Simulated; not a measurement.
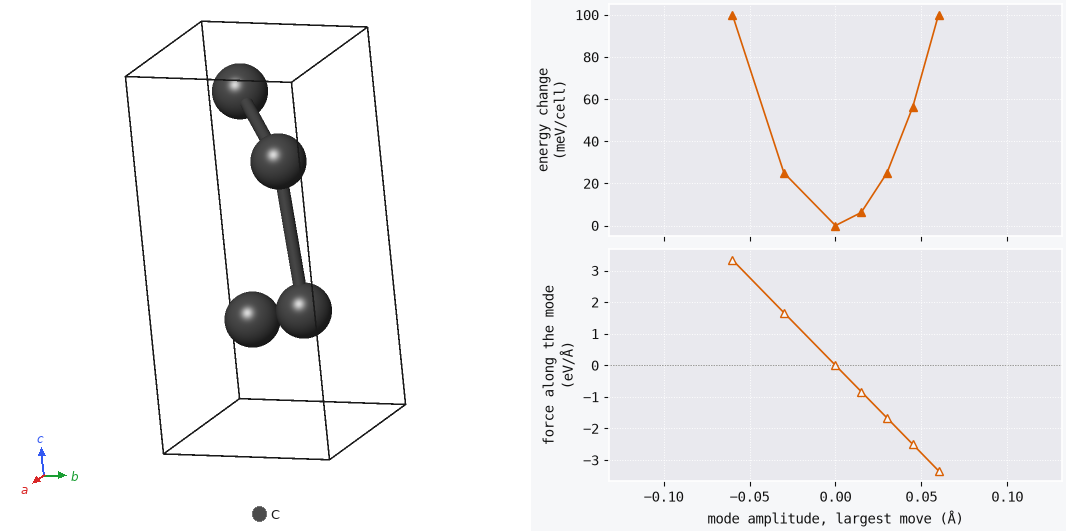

The plot gives the computed energy change and force along the mode against mode amplitude for C, space group Fd-3m (No. 227). The cell is drawn beside the plot.

Starting cell:
```xyz
4
Lattice="0.0000 -1.7801 -1.7801 -1.7801 0.0000 -1.7801 1.7801 1.7801 -3.5603" Properties=species:S:1:pos:R:3 pbc="T T T"
C     0.0000    0.0000   -5.3404
C     0.0000    0.0000   -1.7801
C     0.8901    0.8901   -4.4504
C    -0.8901   -0.8901   -4.4504
```

Displacement pattern for amplitude 1 (x, y, z for each atom, in the order of the cell):
```csv
atom,x,y,z
C1,-0.41,0.82,0.41
C2,0.41,-0.82,-0.41
C3,-0.41,0.82,0.41
C4,0.41,-0.82,-0.41
```

Calculation: a normal mode of the cell frozen into a crystal at growing amplitude, by plane-wave density functional theory with PAW datasets, free energies less that of the undisturbed cell; scalar-relativistic. Level: r2SCAN, no spin polarisation.

wave cutoff 500 eV; k mesh 12×12×10; occupations Gaussian; smearing width 0.05 eV; k shift (0, 0, 0) (mesh steps); start relaxed.

The points at mode amplitude −0.09, −0.03, 0.06 and 0.12 follow from computed ones by symmetry.

The points at mode amplitude −0.120 Å, −0.090 Å, 0.075 Å, 0.090 Å, 0.105 Å and 0.120 Å are left out of the plot. What values does the calculation give there?

| mode amplitude, largest move (Å) | energy change (meV/cell) | force along the mode (eV/Å) |
| --- | --- | --- |
| −0.120 | 401.7 | 6.7 |
| −0.090 | 225.5 | 5.0 |
| 0.075 | 156.5 | −4.2 |
| 0.090 | 225.5 | −5.0 |
| 0.105 | 307.3 | −5.9 |
| 0.120 | 401.7 | −6.7 |

Timing: 9 of the runs behind this (r2SCAN single point; inputs of 4 atoms) took 5.7 to 13 s of wall time each (median 10 s), on 2 threads of virtual AMD Turin (Zen 5). Launch command: `dft run input.yaml --threads 2 --pin off --max-ram 5120MiB --backend cpu --events-out ev --progress --plain --runs-dir out`. The hosts were shared, and the program was a development build.
